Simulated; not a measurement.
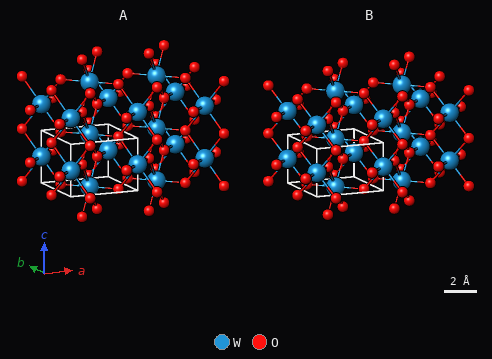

Two geometries of crystalline WO$_{2}$ (a generated structure, set up in P4_2/mnm) (coarse preliminary run), drawn at one scale. One is the start of a relaxation, the other its converged end. A ball-and-stick model of the cell of the calculation, repeated 2 × 1 × 2 with one cell outlined, seen slightly off an axis.

The calculation used DFT PBE+U, scalar-relativistic, plane waves, PAW. Set-up: plane-wave cutoff 420 eV; k-point mesh 4 × 4 × 6; occupations gaussian; smearing width 0.1 eV; U W 6.2 eV; no spin polarisation; cell and atoms relaxed; force threshold 0.05 eV/Å; at most 60 steps.

**Which of the two is the end point?**

Structure A is the relaxed one. Case: V → W on all its sites, cell and atoms relaxed. No atom moves by more than 0.005 Å relative to the cell. The drawn cell changes as follows: a 4.571 → 4.606 Å (+0.8 %), b 4.572 → 4.606 Å (+0.8 %), c 3.086 → 3.378 Å (+9.4 %); the volume changes by +11.1 %. Near-neighbour distances that change, for instance: W–W 3.086 → 3.378 Å, O–W 2.018 → 2.135 Å, O–W 1.933 → 1.951 Å. Among the angles between lasting bonds that change: O–W–O 99.8° → 104.6°, W–O–W 99.8° → 104.6°, O–W–O 80.2° → 75.4°. The space group stays P4_2/mnm (No. 136). Over 6 accepted moves (8 points after the start) the energy falls by 183 meV per atom. The largest force component goes from 0.65 to 0.0017 eV/Å. Pressure: 36.94 GPa at the start and 0.10 GPa at the end. At 2 points the geometry stayed and the basis and grid were re-selected for the new cell (energy shift of 11.9 meV per atom at most each time). The run may lie on a higher electronic state than the lowest, so the end point isn't shown to be the ground-state structure. Cost: 99 s on 1 thread of Arm Neoverse V2, on a shared host, peak memory 0.47 GiB.
